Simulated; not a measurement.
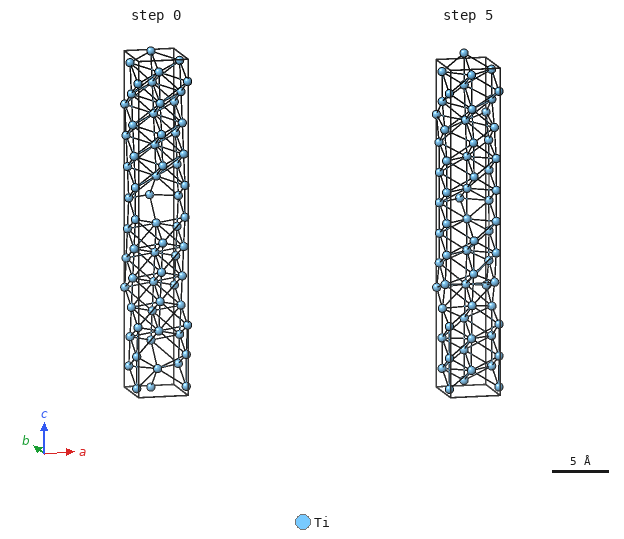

The structure of an interface cell of composition Ti before (left) and after (right) a relaxation, at one scale.

Style: ball-and-stick. Shown: the cell of the calculation (origin shifted), slightly off an axis.

Case: symmetric tilt boundary Sigma 11 (3 3 2), mirror on a plane, shift [0, 0].

Method: DFT PBE, scalar-relativistic, plane waves, PAW.

Input
```yaml
crystal:
  lattice:
    - [4.6039800672, 0.0, 0.0]
    - [0.0, 5.3986451663, 0.0]
    - [0.0, 0.0, 30.8393488507]
  atoms:
    - { symbol: Ti, position: [0.0, 0.0, 0.0] }
    - { symbol: Ti, position: [0.0, 0.5454545455, 0.0450123713] }
    - { symbol: Ti, position: [0.5, 0.3636363636, 0.1125309282] }
    - { symbol: Ti, position: [0.5, 0.9090909091, 0.1575432995] }
    - { symbol: Ti, position: [0.0, 0.1818181818, 0.1800494851] }
    - { symbol: Ti, position: [0.0, 0.7272727273, 0.2250618564] }
    - { symbol: Ti, position: [0.5, 1.0, 0.247568042] }
    - { symbol: Ti, position: [0.5, 0.5454545455, 0.2925804133] }
    - { symbol: Ti, position: [0.0, 0.3636363636, 0.3600989702] }
    - { symbol: Ti, position: [0.0, 0.9090909091, 0.4051113415] }
    - { symbol: Ti, position: [0.5, 0.1818181818, 0.4276175272] }
    - { symbol: Ti, position: [0.5, 0.7272727273, 0.497568042] }
    - { symbol: Ti, position: [0.5, 0.2727272727, 0.997568042] }
    - { symbol: Ti, position: [0.5, 0.8181818182, 0.0675185569] }
    - { symbol: Ti, position: [0.0, 0.0909090909, 0.0900247426] }
    - { symbol: Ti, position: [0.0, 0.6363636364, 0.1350371138] }
    - { symbol: Ti, position: [0.5, 0.4545454545, 0.2025556708] }
    - { symbol: Ti, position: [0.0, 0.2727272727, 0.2700742277] }
    - { symbol: Ti, position: [0.0, 0.8181818182, 0.315086599] }
    - { symbol: Ti, position: [0.5, 0.0909090909, 0.3375927846] }
    - { symbol: Ti, position: [0.5, 0.6363636364, 0.3826051559] }
    - { symbol: Ti, position: [0.0, 0.4545454545, 0.4501237128] }
    - { symbol: Ti, position: [0.0, 0.5454545455, 0.9501237128] }
    - { symbol: Ti, position: [0.5, 0.3636363636, 0.8826051559] }
    - { symbol: Ti, position: [0.5, 0.9090909091, 0.8375927846] }
    - { symbol: Ti, position: [0.0, 0.1818181818, 0.815086599] }
    - { symbol: Ti, position: [0.0, 0.7272727273, 0.7700742277] }
    - { symbol: Ti, position: [0.5, 1.0, 0.747568042] }
    - { symbol: Ti, position: [0.5, 0.5454545455, 0.7025556708] }
    - { symbol: Ti, position: [0.0, 0.3636363636, 0.6350371138] }
    - { symbol: Ti, position: [0.0, 0.9090909091, 0.5900247426] }
    - { symbol: Ti, position: [0.5, 0.1818181818, 0.5675185569] }
    - { symbol: Ti, position: [0.5, 0.8181818182, 0.9276175272] }
    - { symbol: Ti, position: [0.0, 0.0909090909, 0.9051113415] }
    - { symbol: Ti, position: [0.0, 0.6363636364, 0.8600989702] }
    - { symbol: Ti, position: [0.5, 0.4545454545, 0.7925804133] }
    - { symbol: Ti, position: [0.0, 0.2727272727, 0.7250618564] }
    - { symbol: Ti, position: [0.0, 0.8181818182, 0.6800494851] }
    - { symbol: Ti, position: [0.5, 0.0909090909, 0.6575432995] }
    - { symbol: Ti, position: [0.5, 0.6363636364, 0.6125309282] }
    - { symbol: Ti, position: [0.0, 0.4545454545, 0.5450123713] }
    - { symbol: Ti, position: [0.0, 1.0, 0.5] }
basis:
  ecutwfc: 420
kpoints:
  mp_grid: { grid: [8, 6, 2] }
hamiltonian:
  xc: pbe
scf:
  occupations: { method: gaussian, width: 0.1 }
output:
  forces: true
  stress: true
  eigenvalues: true
relax:
  adjacent_minimum: "off"
  f_tol: 0.02
  max_steps: 60
  cell: { fix: [a, b, alpha, beta, gamma], stress_tol: 0.1 }
```

Run as
```bash
dft run input.yaml --threads 4 --pin off --max-ram 11264MiB --backend cpu --events-out ev --progress --plain --runs-dir out
```

**Summarise the run.**

The run was cut off at its time limit before the relaxation converged, so the last structure is only a point on the way. The energy falls by 5.521 eV per cell of the calculation in 5 geometry steps. The largest force component goes from 0.8 to 0.32 eV/Å. Pressure: −3.42 GPa at the start and −2.00 GPa at the end. The largest moves relative to the cell, 0.83 Å, are those of Ti11, Ti14, Ti32 and Ti33. Ti33 goes along [0 3 1]. The volume changes by −2.6 %, with a unchanged at 4.604 Å, b unchanged at 5.399 Å, c 30.839 → 30.023 Å (−2.6 %). Some distances before and after: Ti11–Ti32 4.314 → 2.808 Å, Ti14–Ti16 3.256 → 4.078 Å, Ti33–Ti35 3.256 → 4.072 Å, Ti12–Ti40 3.579 → 2.923 Å. New near contacts form: Ti11–Ti32 (4.31 → 2.81 Å), Ti12–Ti21 (3.58 → 2.93 Å), Ti12–Ti32 (3.65 → 3.04 Å), Ti12–Ti40 (3.58 → 2.92 Å).

Run time: a run of the PBE cell relaxation behind this (42 atoms in its input) was stopped at its time limit after 15 min of wall time on 4 threads of AMD EPYC 9R45 (Zen 5), with a peak memory of 8.4 GiB. The host was shared, so the time is rough. The program was a development build.
